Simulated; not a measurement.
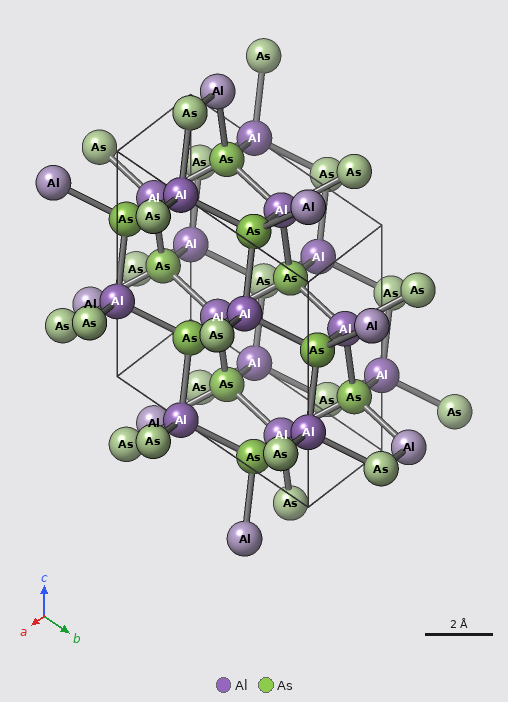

*The structure (ball-and-stick view of the cell of the calculation, seen slightly off an axis; neighbours outside the cell are drawn fainter).*

Near neighbours in the crystal (not all of them lie inside the picture): Al has 4 As at 2.48 to 2.49 Å; As has 4 Al at 2.48 to 2.49 Å.

## Single-point calculation of AlAs

AlAs (12 atoms in the cell), computed with DFT, PBE, plane waves, PAW, no spin polarisation.

The structure derives from a Materials Project entry.

## Input file
```yaml
crystal:
  lattice:
    - [0.0, 0.0, 6.644753995]
    - [0.0, 7.0006084489, 0.0]
    - [-6.0627047587, -3.5003042244, 0.0]
  atoms:
    - { symbol: Al, position: [0.5005163306, 0.3333333333, 0.3333333333] }
    - { symbol: Al, position: [0.5005163306, 1.0, 0.6666666667] }
    - { symbol: Al, position: [0.5005163306, 0.6666666667, 1.0] }
    - { symbol: Al, position: [0.0005163306, 0.6666666667, 0.6666666667] }
    - { symbol: Al, position: [0.0005163306, 0.3333333333, 0.0] }
    - { symbol: Al, position: [0.0005163306, 1.0, 0.3333333333] }
    - { symbol: As, position: [0.8749836694, 0.3333333333, 0.3333333333] }
    - { symbol: As, position: [0.8749836694, 1.0, 0.6666666667] }
    - { symbol: As, position: [0.8749836694, 0.6666666667, 1.0] }
    - { symbol: As, position: [0.3749836694, 0.6666666667, 0.6666666667] }
    - { symbol: As, position: [0.3749836694, 0.3333333333, 0.0] }
    - { symbol: As, position: [0.3749836694, 1.0, 0.3333333333] }
basis:
  ecutwfc: 420
kpoints:
  mp_grid: { grid: [6, 6, 6], shift: [0.5, 0.5, 0.5] }
hamiltonian:
  xc: pbe
scf:
  occupations: { method: gaussian, width: 0.1 }
output:
  forces: true
  eigenvalues: true
  stress: true
```

Command:
```bash
dft run input.yaml --threads 2 --pin off --max-ram 5120MiB --backend cpu --events-out ev --progress --plain --runs-dir out
```

## Log
```
Warning: crystal.symmetry: narrowed to the stabiliser of the k-point mesh — unitary ops 36 → 12; excluded 24 operations that carry a point of the 6×6×6 mesh (shift [0.5, 0.5, 0.5]) off the mesh (the run samples exactly the mesh kpoints.mp_grid names, as under crystal.symmetry.detect: false, and its converged state has the mesh's symmetry, not the crystal's; ε∞, the Born charges and the force constants of a linear response (`dielectric:` by the response, `phonons.method: dfpt`) are averaged over those of the crystal's operations that the state keeps within a tolerance, where `mesh_tensors`, `unaveraged_element` or `gamma_mean_max_change_ev_ang2` stands beside them; a row that `dielectric.field_direction` solves alone is averaged likewise, with nothing beside; a Γ-centred mesh of equal divisions is mapped onto itself by every operation and keeps the whole group, as does a half-shifted one under kpoints.further_shifts: images)
Engine: dft, aarch64-unknown-linux-gnu
Pseudopotentials: kind: paw
Pseudopotential: Al, paw, valence charge 3, recommended cutoff 420 eV (normal), Al.paw
Pseudopotential: As, paw, valence charge 15, recommended cutoff 420 eV (normal), As.paw
Functional definition: PBE
  parameter kappa = 0.804
  parameter beta = 0.06672455060314922
  exchange = pbe_x(kappa = kappa, mu = beta*pi^2/3)
  correlation = pbe_c(beta = beta)
Crystal: 12 atoms, lattice volume = 282.021 Å³
Basis set: ecut = 420 eV, 5477 PW (Γ), exchange–correlation on 90×96×96 points (8 copies of the dense FFT grid, shifted against one another)
Bands: 66, of which v1, the nominal top of the filled ones, is band 54 counted from 1 (53 counted from 0)
Symmetry: 12 space group operations
k-points: 36 of 216 (time reversal used)
Non-local potential: Al, projectors of the file, l = 0: 2, l = 1: 2, l = 2: 1
Non-local potential: As, projectors of the file, l = 0: 2, l = 1: 2, l = 2: 3, l = 3: 1
PAW form: soft (Blöchl's): semilocal exchange-correlation on the pseudo side does not see the compensation charge
PAW one-centre angular grid: Al, 110 points (default); XC on 64 Gauss nodes
PAW one-centre angular grid: As, 590 points (default); XC on 64 Gauss nodes
Initial density: superposition of atomic densities (neutral atoms: chi_scale 0, normalization atom), corrected by the library's trained network
Initial wavefunctions: pseudopotential atomic-orbital guess
Functional: x = pbe(κ = 0.804, μ = 0.2195149727645171), c = pbe(β = 0.06672455060314922)
SCF iter   1: F=—  HF=-32367.632077 eV  |F-HF|=—  |Δ(HF+E_count)|=         —  Δρ=1.45e-3  dr2=1.08e-2  ethr=1.77e-3  ⟨swp⟩=7.3  Hψ=9746  notcnv=0
preconditioner: auto → Resta (q_TF=auto, 2.325 Å⁻¹)  ε∞=4.5  [insulator: Δε(μ)=1.796 eV  Ē_g=8.230 eV  σ=0.100 eV  W_gap=1.00  n_scr=70 (ndim 8)  ℏωp=15.3 eV  f_vac=0.021  D(μ)=0.00/eV (n_scr^D=0)  ε∞_Penn≈4.5]
SCF iter   2: F=—  HF=-32367.629342 eV  |F-HF|=—  |Δ(HF+E_count)|=   2.74e-3  Δρ=7.72e-4  dr2=3.07e-3  ethr=9.97e-6  ⟨swp⟩=2.6  Hψ=3384  notcnv=0
SCF iter   3: F=—  HF=-32367.629297 eV  |F-HF|=—  |Δ(HF+E_count)|=   4.55e-5  Δρ=1.88e-4  dr2=1.24e-4  ethr=2.84e-6  ⟨swp⟩=3.0  Hψ=4108  notcnv=0
automatic band count: iteration 3 solves 63 bands in place of 66: the levels show a gap, and the empty bands left out lie too high to hold charge; the band table lists the bands solved (type scf.n_extra_bands for more)
SCF iter   4: F=—  HF=-32367.629216 eV  |F-HF|=—  |Δ(HF+E_count)|=   8.03e-5  Δρ=9.43e-5  dr2=4.72e-5  ethr=1.15e-7  ⟨swp⟩=2.0  Hψ=4108  notcnv=0
SCF iter   5: F=—  HF=-32367.629076 eV  |F-HF|=—  |Δ(HF+E_count)|=   1.40e-4  Δρ=3.59e-5  dr2=5.91e-6  ethr=4.37e-8  ⟨swp⟩=2.0  Hψ=3026  notcnv=0
SCF iter   6: F=—  HF=-32367.629083 eV  |F-HF|=—  |Δ(HF+E_count)|=   6.68e-6  Δρ=6.21e-6  dr2=1.54e-7  ethr=5.47e-9  ⟨swp⟩=2.0  Hψ=4108  notcnv=0
SCF iter   7: F=-32367.629083 eV  HF=-32367.629083 eV  |F-HF|=2.30e-8  |Δ(HF+E_count)|=   4.36e-7  Δρ=1.38e-6  dr2=7.95e-9  ethr=9.26e-11  ⟨swp⟩=8.4  Hψ=8669  notcnv=0
SCF 1 converged in 7 iterations: F = -32367.629083 eV  dr2 = 7.95e-9
  greatest PAW one-centre occupation: 0.999 electrons in one spin orbital (limit 2), on the As atom at site 8 (counted from 0), in its partial waves of l = 2
SCF converged after 7 iterations
Free energy (F): -32367.629083 eV
Harris-Foulkes:  -32367.629083 eV  (|F-HF|=2.30e-8)
Internal energy: -32367.629083 eV  (E = F + TS)
E sigma→0 (E₀):  -32367.629083 eV
Fermi energy:    6.940670 eV
--- Per-component energies (eV) ---
  E_band       = -1635.399092
  E_kinetic    = 754.778513
  E_local      = -12857.820298  (includes V_loc(G=0)·N_el)
  E_nonlocal   = -3960.344864
  E_hartree    = 6854.879041
  E_xc         = -711.892561
  E_vxc        = -647.100944  (∫ρ·V_xc dr)
  E_paw        = -13818.230230  (= ΣΔE_a)
  E_vpaw       = 1365.326091  (= ΣTr[D̂ρ^β])
  E_aug_tail   = 0.000037  (compensation charges beyond the density's cutoff)
  E_ewald      = -8628.998721
  E_smearing   = -0.000000  (= −TS)
  E_closure    = -0.000000  (closes the sum)
  Σ components = -32367.629083   (vs F -32367.629083, Δ=0.00e0)
--- Forces (eV/Å), atoms counted from 1 ---
  atom   1  Al    -0.00010350     0.00005976    -0.00308711
  atom   2  Al    -0.00010350     0.00005976    -0.00308711
  atom   3  Al    -0.00010350     0.00005976    -0.00308711
  atom   4  Al     0.00010350    -0.00005976    -0.00308711
  atom   5  Al     0.00010350    -0.00005976    -0.00308711
  atom   6  Al     0.00010350    -0.00005976    -0.00308711
  atom   7  As    -0.00004672     0.00002697     0.00309080
  atom   8  As    -0.00004672     0.00002697     0.00309080
  atom   9  As    -0.00004672     0.00002697     0.00309080
  atom  10  As     0.00004672    -0.00002697     0.00309080
  atom  11  As     0.00004672    -0.00002697     0.00309080
  atom  12  As     0.00004672    -0.00002697     0.00309080
  max |Σ_I F_I| component: 2.22e-5 eV/Å
--- Stress (GPa, compression-positive) ---
       -0.018548      -0.000152      -0.000000
       -0.000152      -0.018724       0.000000
       -0.000000       0.000000      -0.024042
  P = ⅓ Tr σ = -0.0204 GPa (-0.204 kbar)
--- Band table (eV; the first three rows and the last of 36) ---
  k-point 0: bands = ["-28.3879", "-28.3877", "-28.3872", "-28.3872", "-28.3872", "-28.3872", "-28.3857", "-28.3856", "-28.3855", "-28.3855", "-28.3854", "-28.3854", "-28.3853", "-28.3852", "-28.3852", "-28.3852", "-28.3848", "-28.3848", "-28.3769", "-28.3769", "-28.3768", "-28.3768", "-28.3766", "-28.3766", "-28.3765", "-28.3764", "-28.3764", "-28.3764", "-28.3761", "-28.3761", "-5.6210", "-4.3535", "-4.1706", "-4.1706", "-3.8583", "-3.8583", "0.6835", "1.0419", "1.0419", "1.4505", "1.4505", "2.4129", "2.4129", "3.2562", "3.2562", "3.8591", "3.8591", "3.9960", "3.9960", "4.6146", "5.0273", "5.2953", "5.8544", "5.9943", "8.2855", "8.5199", "8.5869", "8.5869", "9.9318", "10.2014", "10.5607", "10.7364", "10.7364"]
  k-point 1: bands = ["-28.3878", "-28.3876", "-28.3873", "-28.3873", "-28.3873", "-28.3872", "-28.3857", "-28.3857", "-28.3856", "-28.3855", "-28.3855", "-28.3853", "-28.3853", "-28.3852", "-28.3851", "-28.3851", "-28.3848", "-28.3847", "-28.3770", "-28.3769", "-28.3768", "-28.3768", "-28.3767", "-28.3766", "-28.3765", "-28.3764", "-28.3764", "-28.3763", "-28.3760", "-28.3759", "-5.4326", "-4.5171", "-4.3341", "-4.2230", "-3.8382", "-3.8261", "0.8124", "0.8285", "0.9649", "1.5079", "1.8362", "2.7174", "2.7448", "3.0793", "3.3683", "3.6136", "4.1736", "4.1831", "4.3378", "4.5169", "4.5237", "4.7142", "5.6390", "5.7387", "8.8085", "8.9613", "9.0390", "9.0924", "9.1393", "9.9831", "10.0433", "10.1115", "10.2746"]
  k-point 2: bands = ["-28.3876", "-28.3875", "-28.3875", "-28.3874", "-28.3874", "-28.3872", "-28.3858", "-28.3857", "-28.3857", "-28.3855", "-28.3855", "-28.3853", "-28.3852", "-28.3852", "-28.3851", "-28.3849", "-28.3848", "-28.3846", "-28.3770", "-28.3769", "-28.3769", "-28.3767", "-28.3767", "-28.3767", "-28.3765", "-28.3765", "-28.3764", "-28.3762", "-28.3761", "-28.3759", "-5.1165", "-4.9242", "-4.4163", "-4.0329", "-3.9403", "-3.8455", "0.6952", "0.9899", "1.0148", "1.4947", "2.5267", "2.6831", "2.7126", "2.8097", "3.0890", "3.7579", "3.9065", "4.1147", "4.2305", "4.9413", "5.0652", "5.1389", "5.2344", "5.3038", "7.9418", "8.8668", "9.0421", "9.1945", "9.5726", "9.7648", "9.9346", "9.9744", "10.1509"]
  k-point 35: bands = ["-28.3876", "-28.3876", "-28.3875", "-28.3874", "-28.3874", "-28.3874", "-28.3856", "-28.3855", "-28.3855", "-28.3855", "-28.3855", "-28.3854", "-28.3852", "-28.3851", "-28.3851", "-28.3850", "-28.3849", "-28.3848", "-28.3769", "-28.3768", "-28.3768", "-28.3768", "-28.3767", "-28.3767", "-28.3765", "-28.3764", "-28.3764", "-28.3763", "-28.3762", "-28.3761", "-4.8769", "-4.5843", "-4.5367", "-4.2918", "-4.1706", "-4.0316", "0.5944", "0.7862", "1.3188", "1.6691", "1.8168", "2.4143", "3.7811", "3.8748", "3.8880", "3.9037", "4.1847", "4.3031", "4.3648", "4.4272", "4.7242", "4.7359", "4.7447", "4.8225", "7.9137", "8.3234", "8.9480", "9.3228", "9.3462", "9.4925", "9.6042", "9.7227", "10.2358"]
```

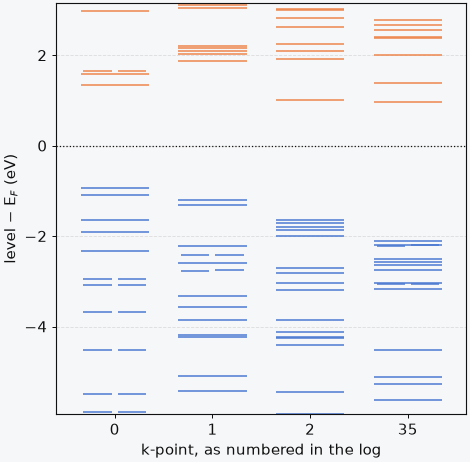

*Kohn–Sham levels near the Fermi level (dotted) at the few k-points that the log prints; levels within 0.02 eV of each other stand side by side.*

Among these points the highest filled and lowest empty levels are 1.92 eV apart; the gap on the full mesh, 1.82 eV, has an edge at a point that isn't printed.

## Results in brief

- outcome: converged
- space group (tolerance 0.01 Å): P6₃mc (186)
- electrons treated: 108
- free energy: −32367.6291 eV
- Fermi energy: 6.941 eV
- gap on the k-point mesh: 1.82 eV
- pressure: −0.02 GPa
- largest force (length of the vector): 0.003 eV/Å
- hardware: 2 threads of Arm Neoverse V1, 24 GiB of memory available, shared host
- wall time: 30 s (CPU time 59 s)
- peak memory: 0.78 GiB

## Notes

Settings chosen away from the usual ones: kpoints.mp_grid.shift set to [0.5, 0.5, 0.5]. The program warns: the k-point mesh lowers the symmetry that the run can use.
